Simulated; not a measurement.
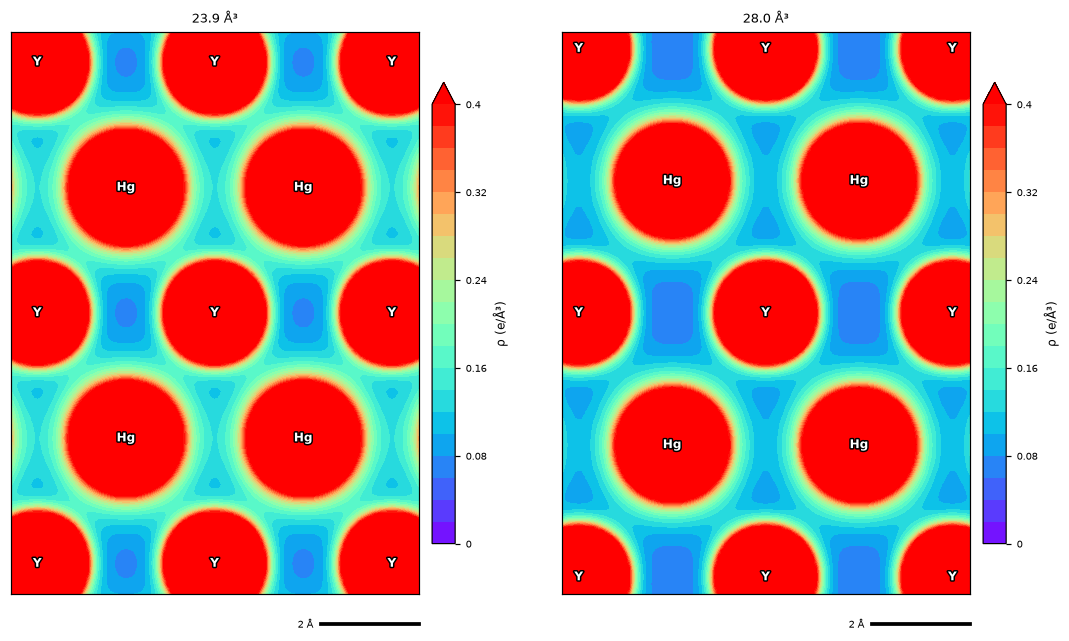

YHg. The valence charge density (pseudo) of cells scaled evenly to different volumes (given per atom above each panel), on the (101) plane of each (indices in the axes of the cell below), at one length scale and on one colour scale.

Computed without spin polarisation.

The calculation used DFT r2SCAN, scalar-relativistic, plane waves, PAW.

The largest cell:

```
Y Hg
1.0
     3.82418    0.00000    0.00000
     0.00000    3.82418    0.00000
     0.00000    0.00000    3.82418
Y Hg
1 1
Direct
  0.50000 0.50000 0.50000
  0.00000 0.00000 0.00000
```

| volume (Å³/atom) | Y–Hg contact in the plane (Å) | ρ at its midpoint (e/Å³) | pressure (GPa) | 
| --- | --- | --- | --- |
| 23.90 | 3.143 | 0.179 | 5.2 | 
| 24.66 | 3.176 | ? | ? | 
| 27.96 | 3.312 | 0.139 | −5.6 | 

### What values belong in the row with question marks?

Over the known rows ln ρ falls by 1.50 per Å of Y–Hg distance (the line through the two), which gives 0.170 e/Å³ at 3.176 Å; the calculation gives 0.170 e/Å³. For the pressure, a straight line in volume between the neighbouring rows gives 3.2 GPa; the calculation gives 2.4, lower because pressure rises ever faster on compression.

Timing: 3 timed runs behind this (r2SCAN single point; inputs of 2 atoms) took 14 to 16 s of wall time each, on one thread of Arm Neoverse V1. Launch command: `dft run input.yaml --threads 1 --pin off --max-ram 2560MiB --backend cpu --events-out ev --progress --plain --runs-dir out`. The hosts were shared with other jobs. The program was a development build.
